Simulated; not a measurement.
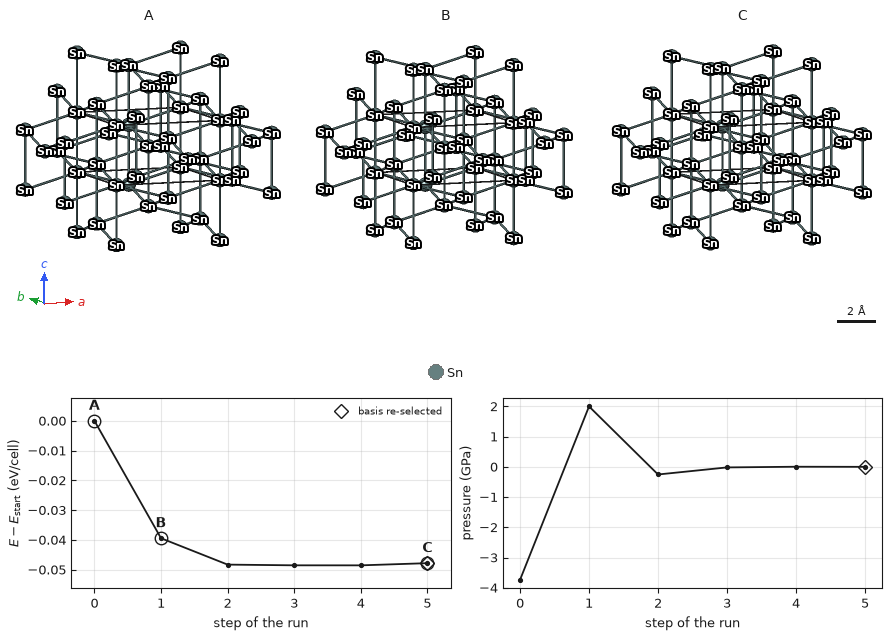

Frames of a relaxation of a crystal of Sn (set up in I4_1/amd), marked on the history of the run. A ball-and-stick model of the conventional cell (2 times the calculation's cell), seen slightly off an axis. Lengths and directions refer to the drawn axes.

The run lets cell and atoms move.

These are results of Kohn-Sham DFT of a periodic cell, PBEsol with D3(BJ), built-in PAW, not measurements.

Input file:
```yaml
crystal:
  lattice:
    - [-2.9401404553, 2.9401404553, 1.5993019889]
    - [2.9401404553, -2.9401404553, 1.5993019889]
    - [2.9401404553, 2.9401404553, -1.5993019889]
  atoms:
    - { symbol: Sn, position: [0.0, 0.0, 0.0] }
    - { symbol: Sn, position: [0.75, 0.25, 0.5] }
hamiltonian:
  xc: pbesol
  pseudopotentials: { kind: paw }
  dispersion: d3bj
kpoints:
  mp_grid: { grid: [9, 9, 9] }
scf:
  occupations: { method: fermi_dirac, width: 0.05 }
output:
  forces: true
  stress: true
relax:
  f_tol: 0.01
  max_steps: 40
  cell: { stress_tol: 0.05 }
```

Launched with:
```bash
dft run input.yaml --threads 2 --pin off --max-ram 5632MiB --backend cpu --events-out ev --progress --plain --runs-dir out
```

> What happens along the run?

The atoms keep their places relative to the cell (all moves are under 0.005 Å). Cell: a = b 5.880 → 5.759 Å (−2.1 %), c 3.199 → 3.105 Å (−2.9 %). Volume −6.9 %. Among the contacts that change: Sn–Sn 3.199 → 3.105 Å, Sn–Sn 3.047 → 2.982 Å. The space group stays I4_1/amd (No. 141). The energy falls by 47.8 meV per cell of the calculation in 4 accepted moves (5 points after the start). All forces vanish by symmetry, so only the cell relaxes. Pressure: −3.74 GPa at the start and 0.00 GPa at the end. The SCF was repeated once at an unchanged geometry on a basis and grid sized afresh for the cell, which shifted the energy by 0.7 meV per cell of the calculation at most. Cost: 43 s on 2 threads of Intel(R) Xeon(R) Processor @ 2.50GHz (Skylake/Cascade Lake), on a shared host, peak memory 0.4 GiB. From step 0 to 1: volume −9.5 %, energy −39.4 meV per cell of the calculation. From step 1 to 5: volume +3.0 %, energy −8.4 meV per cell of the calculation.
